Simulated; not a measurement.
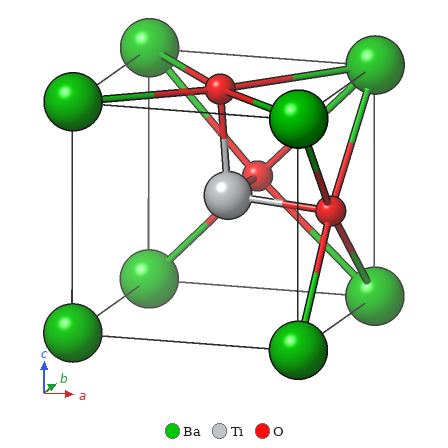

System: BaTiO₃, space group R3m (No. 160). The picture shows the cell.

The given structure:
```xyz
5
Lattice="2.8401 1.6397 2.3314 -2.8401 1.6397 2.3314 0.0000 -3.2794 2.3314" Properties=species:S:1:pos:R:3 pbc="T T T"
Ba    0.0000    0.0000    0.0195
Ti    0.0000    0.0000    3.6108
O     0.0000   -1.6082    4.5688
O    -1.3928    0.8041    4.5688
O     1.3928    0.8041    4.5688
```

Calculation: one atom of a crystal moved along a line, all else fixed, by plane-wave density functional theory with PAW datasets, free energies less that of the undisturbed cell; scalar-relativistic. Level: r2SCAN, no spin polarisation.

- wave cutoff: 500 eV
- k mesh: 6×6×6
- occupations: Gaussian
- smearing width: 0.05 eV
- k shift: (0, 0, 0) (mesh steps)
- start: relaxed
- moved atom: 3
- direction: (0, 0, 1) (Cartesian unit vector)

What does the calculation give for the energy change and force along the direction (sum over moved atoms) against displacement? The displacement takes the values −0.200, −0.150, −0.100, −0.050, 0.000, 0.050, 0.100, 0.150, 0.175, 0.200 Å.

The energy rises on both sides of the starting structure, which is therefore the lowest of these points. The energy change is 0.1541 eV/cell at displacement −0.200 Å and 0.1329 eV/cell at 0.200 Å; the lowest computed point is at displacement 0.000 Å (0.0000 eV/cell), in a single well. The force along the direction (sum over moved atoms) falls from 1.60 eV/Å at displacement −0.200 Å to −1.29 eV/Å at 0.200 Å, and changes sign near 0.000 Å. The harmonic force constant k (E = k x²/2 near the start) is 7.13 eV/Å².

```json
{"displacement (Å)": "-0.200", "energy change (eV/cell)": "0.1541", "force along the direction (sum over moved atoms) (eV/Å)": "1.60"}
{"displacement (Å)": "-0.150", "energy change (eV/cell)": "0.0851", "force along the direction (sum over moved atoms) (eV/Å)": "1.17"}
{"displacement (Å)": "-0.100", "energy change (eV/cell)": "0.0371", "force along the direction (sum over moved atoms) (eV/Å)": "0.76"}
{"displacement (Å)": "-0.050", "energy change (eV/cell)": "0.0091", "force along the direction (sum over moved atoms) (eV/Å)": "0.37"}
{"displacement (Å)": "0.000", "energy change (eV/cell)": "0.0000", "force along the direction (sum over moved atoms) (eV/Å)": "0.00"}
{"displacement (Å)": "0.050", "energy change (eV/cell)": "0.0087", "force along the direction (sum over moved atoms) (eV/Å)": "-0.35"}
{"displacement (Å)": "0.100", "energy change (eV/cell)": "0.0343", "force along the direction (sum over moved atoms) (eV/Å)": "-0.67"}
{"displacement (Å)": "0.150", "energy change (eV/cell)": "0.0759", "force along the direction (sum over moved atoms) (eV/Å)": "-0.99"}
{"displacement (Å)": "0.175", "energy change (eV/cell)": "0.1025", "force along the direction (sum over moved atoms) (eV/Å)": "-1.14"}
{"displacement (Å)": "0.200", "energy change (eV/cell)": "0.1329", "force along the direction (sum over moved atoms) (eV/Å)": "-1.29"}
```

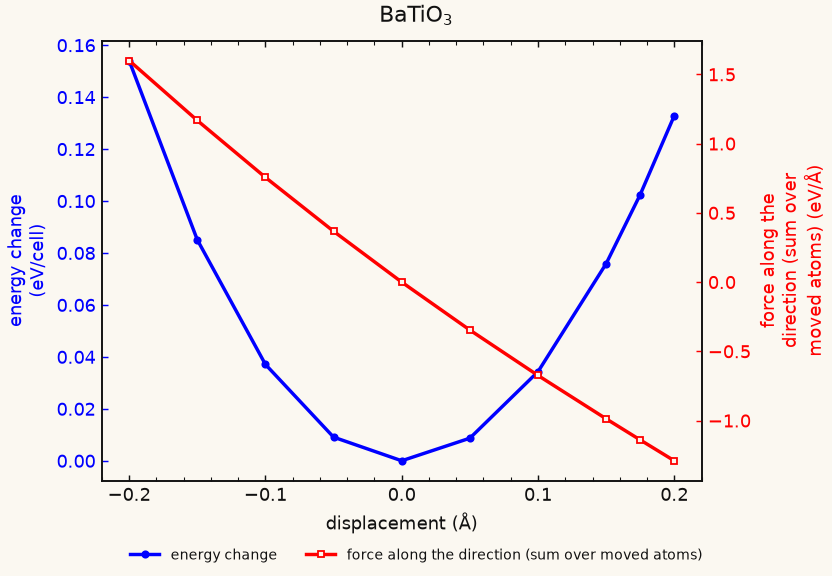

Timing: 10 of the runs behind this (r2SCAN single point; inputs of 5 atoms) took 5.6 to 14 s of wall time each (median 12 s), on one thread of Intel Xeon 6975P-C (Granite Rapids). Launch command: `dft run input.yaml --threads 1 --pin off --max-ram 2560MiB --backend cpu --events-out ev --progress --plain --runs-dir out`. The hosts were shared, and the program was a development build.
